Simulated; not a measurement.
# YMg: relativistic levels of theory

What happens to YMg at a fixed cell under these changes: no relativity; spin-orbit coupling on; point nuclei; inner shells corrected to Dirac's equation?

Program: an electronic-structure code. Level of theory: DFT, at the level named in each step. These are calculated values, not measurements.

## Step 1: The structure to begin with

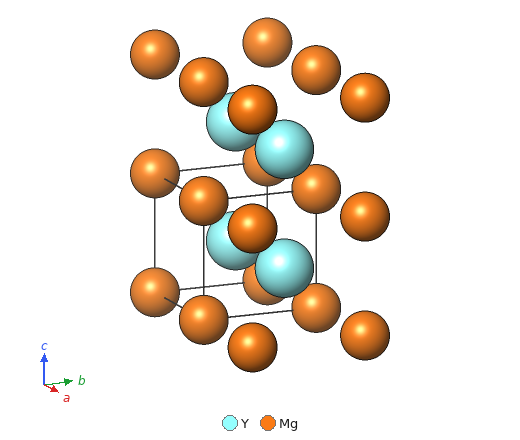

The starting structure, seen slightly off an axis (yttrium light teal, magnesium orange). 2×1×2 cells are drawn. Atoms on the faces are drawn again on the opposite ones.

Coordinates:

```cif
data_structure
_symmetry_space_group_name_H-M 'P 1'
_symmetry_Int_Tables_number 1
_cell_length_a 3.7970
_cell_length_b 3.7970
_cell_length_c 3.7970
_cell_angle_alpha 90.000
_cell_angle_beta 90.000
_cell_angle_gamma 90.000
_cell_volume 54.74
loop_
_atom_site_label
_atom_site_type_symbol
_atom_site_fract_x
_atom_site_fract_y
_atom_site_fract_z
_atom_site_occupancy
Y1 Y 0.50000 0.50000 0.50000 1
Mg1 Mg 0.00000 0.00000 0.00000 1
```

The cell comes from a crystallographic database entry that wasn't checked; take it as a given geometry, which may be far from equilibrium.

Atoms are numbered in the order of the input: Y1, Mg2.

## Step 2: No relativity, LAPW

File input.yaml:

```yaml
crystal:
  lattice:
    - [3.797, 0.0, 0.0]
    - [0.0, 3.797, 0.0]
    - [0.0, 0.0, 3.797]
  atoms:
    - { symbol: "Y", position: [0.5, 0.5, 0.5] }
    - { symbol: Mg, position: [0.0, 0.0, 0.0] }
kpoints:
  mp_grid: { grid: [9, 9, 9] }
  band_path:
    path:
      - [0.0, 0.0, 0.0]
      - [0.0, 0.5, 0.0]
      - [0.5, 0.5, 0.0]
      - [0.0, 0.0, 0.0]
      - [0.5, 0.5, 0.5]
      - [0.0, 0.5, 0.0]
      - [0.5, 0.5, 0.5]
      - [0.5, 0.5, 0.0]
    npoints: 5
scf:
  occupations: { method: fermi_dirac, width: 0.05 }
hamiltonian:
  xc: pbe
  pseudopotentials:
    kind: all_electron
    lapw: { basis_error: 0.00025 }
    relativity: none
output:
  forces: true
  stress: true
  eigenvalues: true
```

What it wrote, cut to the lines that bear on the results:

```text
LAPW: plane waves up to 6.398 Å⁻¹, error target 2.5e-4 eV per atom; Mg in spheres of 1.497 Å, 10 of its electrons in bands, Dirac shells []; Y in spheres of 1.792 Å, 21 of its electrons in bands, Dirac shells []
[...]
Pseudopotentials: kind: all_electron
Pseudopotential: Y, LAPW, valence charge 21, Schrödinger's equation, point nucleus
Pseudopotential: Mg, LAPW, valence charge 10, Schrödinger's equation, point nucleus
Functional definition: PBE
[...]
Crystal: 2 atoms, lattice volume = 54.742 Å³
Basis set: ecut = 155.95540630980693 eV, 251 PW (Γ), exchange–correlation at level 2
Bands: 20, of which v1, the nominal top of the filled ones, is band 16 counted from 1 (15 counted from 0)
Symmetry: 48 space group operations
Space group: Pm-3m (ITA 221), of the structure as read, at distance tolerance 3.8e-5 Å
k-points: 35 of 729
[...]
SCF iter   1: F=—  HF=-96146.593868 eV  |F-HF|=—  |Δ(HF+E_count)|=         —  Δρ=8.99e-3  dr2=4.73e-2  ethr=1.51e-4  ⟨swp⟩=3.0  Hψ=4820  notcnv=0
[...]
the basis was enlarged: its passes take 172.4 KiB over the memory plan, 1 of 1 planned eigensolver slots
[...]
SCF iter   9: F=-96146.568442 eV  HF=-96146.568442 eV  |F-HF|=5.25e-9  |Δ(HF+E_count)|=   9.48e-8  Δρ=4.65e-6  dr2=2.74e-8  ethr=4.16e-10  ⟨swp⟩=2.0  Hψ=2059  notcnv=0
[...]
the search or the solves at the SCF's close seem to have found levels that the self-consistency loop had missed (the run counts 1). By its estimate they hold under 1e-12 electrons; where the run keeps them, the occupations were computed again with them
NSCF: frozen V_eff on 36 k-points
SCF converged after 9 iterations
Free energy (F): -96146.568442 eV
[...]
E sigma→0 (E₀):  -96146.556387 eV
Entropy (-TS):   -0.024110 eV (-12.055 meV/atom)
Fermi energy:    8.631789 eV
[...]
--- Forces (eV/Å), atoms counted from 1 ---
  atom   1  Y      0.00000000     0.00000000     0.00000000
  atom   2  Mg    -0.00000000    -0.00000000    -0.00000000
[...]
--- Stress (GPa, compression-positive) ---
        0.130819      -0.000000       0.000000
       -0.000000       0.130819       0.000000
        0.000000       0.000000       0.130819
  P = ⅓ Tr σ = 0.1308 GPa (1.308 kbar)
--- Band table (eV; the first three rows and the last of 35) ---
  k-point 0: bands = ["-139.9500", "-139.9500", "-139.9500", "-139.9484", "-139.9484", "-66.3043", "-33.3963", "-33.3963", "-33.3963", "-32.1249", "-13.7626", "-13.7626", "-13.7626", "3.2302", "8.3530", "8.3530", "11.9797", "11.9797", "11.9797", "13.3555"]
[...]
```

Run time: 4.6 s. Hardware: 1 thread, shared host.

Read from it: pressure 0.13 GPa; no gap.

## Step 3: Spin-orbit coupling on, LAPW

Changes to input.yaml since step 2:

```diff
@@ -25,6 +25,3 @@
   xc: pbe
-  pseudopotentials:
-    kind: all_electron
-    lapw: { basis_error: 0.00025 }
-    relativity: none
+  pseudopotentials: { kind: all_electron, lapw: { basis_error: 0.00025 } }
 output:
@@ -33 +30,4 @@
   eigenvalues: true
+magnetization:
+  noncollinear: true
+  spin_orbit: true
```

What it wrote, cut to the lines that bear on the results:

```text
LAPW: plane waves up to 6.391 Å⁻¹, error target 2.5e-4 eV per atom; Dirac's equation on spinors; Mg in spheres of 1.498 Å, 10 of its electrons in bands; Y in spheres of 1.791 Å, 21 of its electrons in bands
[...]
[... 1 set-up line as earlier in the session ...]
Pseudopotential: Y, LAPW, valence charge 21, Dirac's equation, gaussian nucleus
Pseudopotential: Mg, LAPW, valence charge 10, Dirac's equation, gaussian nucleus
[... 1 set-up line as earlier in the session ...]
[...]
non-collinear run that drives no moment, with spin-orbit: no starting moment large enough to seed its density (crystal.atoms[].spin), no starting occupations that ask for one, no magnetisation constraint and no magnetic field, so the semilocal B_xc is pinned to zero
Crystal: 2 atoms, lattice volume = 54.742 Å³
Basis set: ecut = 155.6012949376604 eV, 251 PW (Γ), exchange–correlation at level 2
[...]
NSCF: frozen V_eff on 36 k-points
SCF converged after 9 iterations
Magnetization: |M| = 0.0000 μB,  M = (+0.0000, +0.0000, +0.0000) μB
Absolute magnetization: 0.0000 μB (∫|m|)
  site 0: m = (+0.0000, +0.0000, +0.0000) μB, |m| = 0.0000 μB  (R = 1.79 Å)
  site 1: m = (+0.0000, +0.0000, +0.0000) μB, |m| = 0.0000 μB  (R = 1.50 Å)
Free energy (F): -97580.794115 eV
[...]
E sigma→0 (E₀):  -97580.782671 eV
Entropy (-TS):   -0.022888 eV (-11.444 meV/atom)
Fermi energy:    8.638777 eV
[...]
--- Forces (eV/Å), atoms counted from 1 ---
  atom   1  Y      0.00000000     0.00000000    -0.00000000
  atom   2  Mg     0.00000000     0.00000000    -0.00000000
[...]
--- Stress (GPa, compression-positive) ---
        0.202488       0.000000       0.000000
        0.000000       0.202488       0.000000
        0.000000       0.000000       0.202488
  P = ⅓ Tr σ = 0.2025 GPa (2.025 kbar)
--- Band table (eV; the first three rows and the last of 35) ---
[...]
```

Run time: 39 s. Hardware: 1 thread, shared host.

Read from it: pressure 0.20 GPa; no gap.

Levels at the path's labelled points, in eV from the Fermi level:

```tsv
point	band 29	band 30	band 31	band 32	band 33	band 34	band 35
Γ	-0.23	-0.23	-0.23	-0.23	3.48	3.48	3.48
X	-2.79	-2.79	0.53	0.53	1.53	1.53	1.56
M	-0.42	-0.42	-0.10	-0.10	0.01	0.01	2.09
Γ	-0.23	-0.23	-0.23	-0.23	3.48	3.48	3.48
R	-1.22	-1.22	-1.21	-1.21	1.92	1.92	3.15
X	-2.79	-2.79	0.53	0.53	1.53	1.53	1.56
R	-1.22	-1.22	-1.21	-1.21	1.92	1.92	3.15
M	-0.42	-0.42	-0.10	-0.10	0.01	0.01	2.09
```

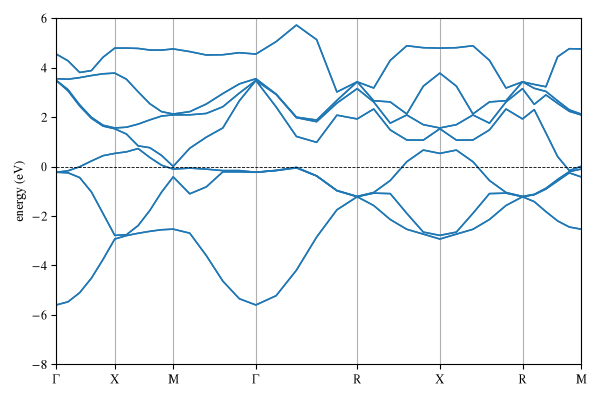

Bands along the path, counted from its Fermi level.

## Step 4: Spin-orbit coupling on, PAW

Changes to input.yaml since step 3:

```diff
@@ -25,3 +25,3 @@
   xc: pbe
-  pseudopotentials: { kind: all_electron, lapw: { basis_error: 0.00025 } }
+  pseudopotentials: { kind: paw_fr }
 output:
@@ -30,2 +30,3 @@
   eigenvalues: true
+  efg: { contact_densities: true }
 magnetization:
```

What it wrote, cut to the lines that bear on the results:

```text
[...]
Pseudopotentials: kind: paw_fr
Pseudopotential: Y, paw_fr, valence charge 11, recommended cutoff 420 eV (normal)#standard-fr
Pseudopotential: Mg, paw_fr, valence charge 10, recommended cutoff 420 eV (normal)#standard-fr
[... 1 set-up line as earlier in the session ...]
[...]
non-collinear run that drives no moment, with spin-orbit: no starting moment large enough to seed its density (crystal.atoms[].spin), no starting occupations that ask for one, no magnetisation constraint and no magnetic field, so the semilocal B_xc is pinned to zero
Crystal: 2 atoms, lattice volume = 54.742 Å³
Basis set: ecut = 420 eV, 1045 PW (Γ), exchange–correlation on 54×54×54 points (8 copies of the dense FFT grid, shifted against one another)
Bands: 30, of which v1, the nominal top of the filled ones, is band 21 counted from 1 (20 counted from 0)
Symmetry: 48 space group operations + 48 with time reversal
[...]
Free energy (F): -5773.464980 eV
[...]
E sigma→0 (E₀):  -5773.453532 eV
Entropy (-TS):   -0.022895 eV (-11.447 meV/atom)
Fermi energy:    7.872314 eV
[...]
--- Forces (eV/Å), atoms counted from 1 ---
  atom   1  Y     -0.00000000     0.00000000    -0.00000000
  atom   2  Mg     0.00000000    -0.00000000    -0.00000000
[...]
--- Stress (GPa, compression-positive) ---
        0.213590       0.000000       0.000000
        0.000000       0.213590       0.000000
        0.000000       0.000000       0.213590
  P = ⅓ Tr σ = 0.2136 GPa (2.136 kbar)
--- PAW observables at the nuclei: V_zz in 10²¹ V/m², potentials from the cell's mean, atoms counted from 1 ---
  atom   1  Y  V_zz =    -0.000000   η = 0.0000   by run symmetry: forbidden
            electrostatic potential = -5713.585126 V   contact ρ = 444489.377759 e/Å³
  atom   2  Mg V_zz =    -0.000000   η = 0.0000   by run symmetry: forbidden
            electrostatic potential = -1102.741103 V   contact ρ = 7802.041861 e/Å³
--- Band table (eV; the first three rows and the last of 35) ---
[...]
```

Wall time 9.3 s (1 thread, shared host).

In short: pressure 0.21 GPa; no gap.

## Step 5: Point nuclei, LAPW

File input.yaml:

```yaml
crystal:
  lattice:
    - [3.797, 0.0, 0.0]
    - [0.0, 3.797, 0.0]
    - [0.0, 0.0, 3.797]
  atoms:
    - { symbol: "Y", position: [0.5, 0.5, 0.5] }
    - { symbol: Mg, position: [0.0, 0.0, 0.0] }
kpoints:
  mp_grid: { grid: [9, 9, 9] }
scf:
  occupations: { method: fermi_dirac, width: 0.05 }
hamiltonian:
  xc: pbe
  pseudopotentials:
    kind: all_electron
    lapw: { basis_error: 0.00025 }
    nuclear_model: point
output:
  forces: true
  stress: true
  eigenvalues: true
```

What it wrote, cut to the lines that bear on the results:

```text
LAPW: plane waves up to 6.378 Å⁻¹, error target 2.5e-4 eV per atom; small_component_spin mean_spin; Mg in spheres of 1.500 Å, 10 of its electrons in bands, Dirac shells []; Y in spheres of 1.788 Å, 21 of its electrons in bands, Dirac shells []
[...]
[... 1 set-up line as earlier in the session ...]
Pseudopotential: Y, LAPW, valence charge 21, Koelling and Harmon's equation, point nucleus
Pseudopotential: Mg, LAPW, valence charge 10, Koelling and Harmon's equation, point nucleus
[... 1 set-up line as earlier in the session ...]
[...]
Crystal: 2 atoms, lattice volume = 54.742 Å³
Basis set: ecut = 154.97909411600236 eV, 251 PW (Γ), exchange–correlation at level 2
Bands: 20, of which v1, the nominal top of the filled ones, is band 16 counted from 1 (15 counted from 0)
[... 2 set-up lines as earlier in the session ...]
k-points: 35 of 729
[...]
SCF iter   9: F=-97571.949876 eV  HF=-97571.949876 eV  |F-HF|=1.64e-8  |Δ(HF+E_count)|=   1.06e-7  Δρ=7.48e-6  dr2=6.92e-8  ethr=1.48e-9  ⟨swp⟩=2.0  Hψ=2061  notcnv=0
[...]
SCF converged after 9 iterations
Free energy (F): -97571.949876 eV
[...]
E sigma→0 (E₀):  -97571.938415 eV
Entropy (-TS):   -0.022922 eV (-11.461 meV/atom)
Fermi energy:    8.639475 eV
[...]
--- Forces (eV/Å), atoms counted from 1 ---
  atom   1  Y      0.00000000    -0.00000000     0.00000000
  atom   2  Mg    -0.00000000    -0.00000000     0.00000000
[...]
--- Stress (GPa, compression-positive) ---
        0.203906       0.000000       0.000000
        0.000000       0.203906       0.000000
        0.000000       0.000000       0.203906
  P = ⅓ Tr σ = 0.2039 GPa (2.039 kbar)
--- Band table (eV; the first three rows and the last of 35) ---
  k-point 0: bands = ["-137.2753", "-137.2753", "-137.2753", "-137.2742", "-137.2742", "-66.6020", "-34.2016", "-33.3581", "-33.3581", "-33.3581", "-14.1101", "-14.1101", "-14.1101", "3.0377", "8.4060", "8.4060", "12.1419", "12.1419", "12.1419", "13.2854"]
[...]
```

It took 3.8 s on 1 thread, shared host.

Read from it: pressure 0.20 GPa; no gap.

## Step 6: Point nuclei, crystal datasets

Changes to input.yaml since step 5:

```diff
@@ -14,6 +14,3 @@
   xc: pbe
-  pseudopotentials:
-    kind: all_electron
-    lapw: { basis_error: 0.00025 }
-    nuclear_model: point
+  pseudopotentials: { kind: all_electron, datasets: crystal, nuclear_model: point }
 output:
@@ -22 +19,2 @@
   eigenvalues: true
+  efg: { contact_densities: true }
```

What it wrote, cut to the lines that bear on the results:

```text
[...]
band count auto-derived: 12 (N_el = 13.0; filled up to band 7; 11 by the electrons, moments and atoms)
Y: output.efg is read without spin–orbit coupling, which moves field gradients at and beside such atoms by some per cent and up to a factor of two; PAW files take it under magnetization.noncollinear and magnetization.spin_orbit
[...]
[... 1 set-up line as earlier in the session ...]
Pseudopotential: Y, paw, valence charge 11, recommended cutoff 200 eV (normal), Koelling and Harmon's equation, point nucleus
Pseudopotential: Mg, paw, valence charge 2, recommended cutoff 200 eV (normal), Koelling and Harmon's equation, point nucleus
[... 1 set-up line as earlier in the session ...]
[...]
Crystal: 2 atoms, lattice volume = 54.742 Å³
Basis set: ecut = 200 eV, 365 PW (Γ), exchange–correlation on 36×36×36 points (8 copies of the dense FFT grid, shifted against one another)
[...]
--- Forces (eV/Å), atoms counted from 1 ---
  atom   1  Y      0.00000000    -0.00000000    -0.00000000
  atom   2  Mg    -0.00000000     0.00000000     0.00000000
[...]
--- Stress (GPa, compression-positive) ---
        0.201880       0.000000       0.000000
        0.000000       0.201880       0.000000
        0.000000       0.000000       0.201880
  P = ⅓ Tr σ = 0.2019 GPa (2.019 kbar)
--- PAW observables at the nuclei: V_zz in 10²¹ V/m², potentials from the cell's mean, atoms counted from 1 ---
  atom   1  Y  V_zz =    -0.000000   η = 0.0000   by run symmetry: forbidden
            electrostatic potential = -5712.022483 V   contact ρ = 459438.968936 e/Å³
  atom   2  Mg V_zz =    -0.000000   η = 0.0000   by run symmetry: forbidden
            electrostatic potential = -1102.692613 V   contact ρ = 7831.642319 e/Å³
--- Band table (eV; the first three rows and the last of 35) ---
  k-point 0: bands = ["-34.2017", "-14.1101", "-14.1101", "-14.1101", "3.0376", "8.4059", "8.4059", "12.1418", "12.1418", "12.1418"]
[...]
```

It took 2.7 s on 1 thread, shared host.

Read from it: pressure 0.20 GPa; no gap.

## Step 7: Inner shells corrected to Dirac's equation, LAPW

Changes to input.yaml since step 6:

```diff
@@ -14,3 +14,6 @@
   xc: pbe
-  pseudopotentials: { kind: all_electron, datasets: crystal, nuclear_model: point }
+  pseudopotentials:
+    kind: all_electron
+    lapw: { basis_error: 0.00025 }
+    dirac_shells: { "Y": ["3p", "3d"] }
 output:
@@ -19,2 +22 @@
   eigenvalues: true
-  efg: { contact_densities: true }
```

What it wrote, cut to the lines that bear on the results:

```text
LAPW: plane waves up to 6.378 Å⁻¹, error target 2.5e-4 eV per atom; small_component_spin mean_spin; Mg in spheres of 1.500 Å, 10 of its electrons in bands, Dirac shells []; Y in spheres of 1.788 Å, 21 of its electrons in bands, Dirac shells [2p, 3p, 3d]
[...]
[... 1 set-up line as earlier in the session ...]
Pseudopotential: Y, LAPW, valence charge 21, Koelling and Harmon's equation with Dirac's for 2p 3p 3d, gaussian nucleus
Pseudopotential: Mg, LAPW, valence charge 10, Koelling and Harmon's equation, gaussian nucleus
[... 1 set-up line as earlier in the session ...]
[...]
Crystal: 2 atoms, lattice volume = 54.742 Å³
Basis set: ecut = 154.9799878000006 eV, 251 PW (Γ), exchange–correlation at level 2
Bands: 20, of which v1, the nominal top of the filled ones, is band 16 counted from 1 (15 counted from 0)
[... 1 set-up line as earlier in the session ...]
[...]
SCF iter   9: F=-97580.618260 eV  HF=-97580.618260 eV  |F-HF|=1.66e-8  |Δ(HF+E_count)|=   1.06e-7  Δρ=7.48e-6  dr2=6.92e-8  ethr=1.48e-9  ⟨swp⟩=2.0  Hψ=2061  notcnv=0
[...]
SCF converged after 9 iterations
Free energy (F): -97580.618260 eV
[...]
E sigma→0 (E₀):  -97580.606797 eV
Entropy (-TS):   -0.022926 eV (-11.463 meV/atom)
Fermi energy:    8.639659 eV
[...]
--- Forces (eV/Å), atoms counted from 1 ---
  atom   1  Y      0.00000000    -0.00000000     0.00000000
  atom   2  Mg    -0.00000000    -0.00000000    -0.00000000
[...]
--- Stress (GPa, compression-positive) ---
        0.204422       0.000000       0.000000
        0.000000       0.204422       0.000000
        0.000000       0.000000       0.204422
  P = ⅓ Tr σ = 0.2044 GPa (2.044 kbar)
--- Band table (eV; the first three rows and the last of 35) ---
  k-point 0: bands = ["-137.2565", "-137.2565", "-137.2565", "-137.2555", "-137.2555", "-66.6018", "-34.1988", "-33.3580", "-33.3580", "-33.3580", "-14.1084", "-14.1084", "-14.1084", "3.0381", "8.4061", "8.4061", "12.1420", "12.1420", "12.1420", "13.2858"]
[...]
```

Wall time 3.8 s (1 thread, shared host).

Result: pressure 0.20 GPa; no gap.

## Step 8: Side by side

```
                                             run  pressure (GPa)  SCF cycles
                             no relativity, LAPW            0.13           9
                    spin-orbit coupling on, LAPW            0.20           9
                     spin-orbit coupling on, PAW            0.21           7
                              point nuclei, LAPW            0.20           9
                  point nuclei, crystal datasets            0.20           8
inner shells corrected to Dirac's equation, LAPW            0.20           9
```

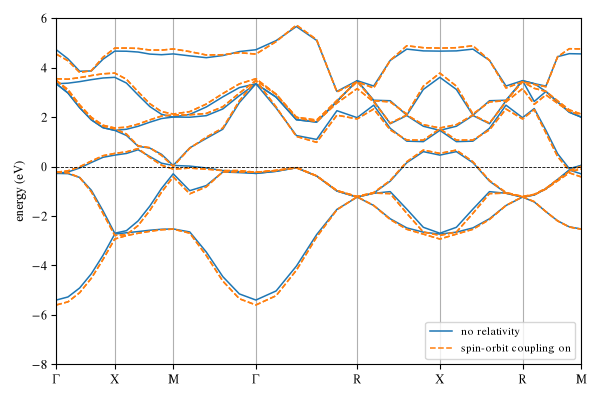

Bands of 2 runs (no relativity; spin-orbit coupling on) drawn together, counted from each run's Fermi level.

## Step 9: Outcome

| quantity | value |
| --- | --- |
| pressure, no relativity, LAPW | 0.13 GPa |
| pressure, spin-orbit coupling on, LAPW | 0.20 GPa |
| pressure, point nuclei, LAPW | 0.20 GPa |
| pressure, inner shells corrected to Dirac's equation, LAPW | 0.20 GPa |

In words: Going from no relativity to the scalar-relativistic run with point nuclei moves the pressure by +0.07 GPa; the heaviest element has Z = 39. From that run, spin-orbit coupling moves the pressure by less than 0.01 GPa. With spin-orbit coupling, PAW lies +0.01 GPa from LAPW in pressure.
